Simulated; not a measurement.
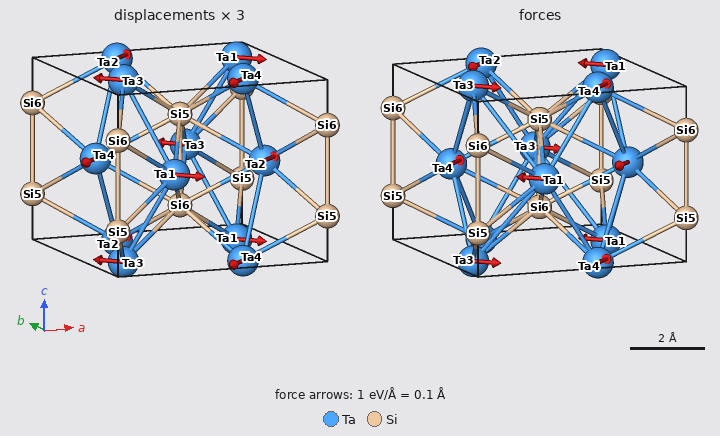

Left: crystalline Ta2Si (set up in I4/mcm) in its unrelaxed database cell, with red arrows for the displacements applied to it (without the part that the change of the cell carries along). Right: the displaced structure with the computed forces. Besides, the cell is strained by −3.6 % along c and −0.6 % across it (volume −4.7 %). The picture is a ball-and-stick view of the conventional cell (2 times the calculation's cell), seen slightly off an axis. Lengths and directions refer to the drawn axes.

Computed with DFT PBE, scalar-relativistic, plane waves, PAW. Set-up: plane-wave cutoff 420 eV; k-point mesh 10 × 10 × 10; occupations gaussian; smearing width 0.1 eV; no spin polarisation.

### Describe the distortion and the response.

The Ta atoms are displaced by 0.30 Å relative to the cell: Ta2 0.30 Å along [1 1 0]. No relaxation follows. Among the bonded contacts that change: Ta–Ta 2.857 → 2.232 Å, Ta–Ta 3.233 → 2.900 Å, Ta–Ta 2.941 → 3.220 Å, Si–Si 2.524 → 2.433 Å. The space group stays I4/mcm (No. 140). The energy rises by 736 meV per atom. The pressure goes from 2.8 to 29.2 GPa. The principal stresses (compression positive) are 27.2 GPa along c and 30.2 GPa across it. The largest forces, 8.5 eV/Å, act on Ta1, Ta2, Ta3 and Ta4; on Ta1 it points along [−1 1 0]. The forces point straight back along the displacements (cosine −1.00). It is metallic before and after.

Of two timed runs behind this (PBE single point; inputs of 6 atoms), the shorter took 21 s of wall time and the longer 41 s, on one thread of AMD EPYC 7571 (where recorded). Launch command of the longer: `dft run input.yaml --threads 1 --pin off --max-ram 2560MiB --backend cpu --events-out ev --progress --plain --runs-dir out`. Some hosts were shared, so the times are rough. The program was a development build.
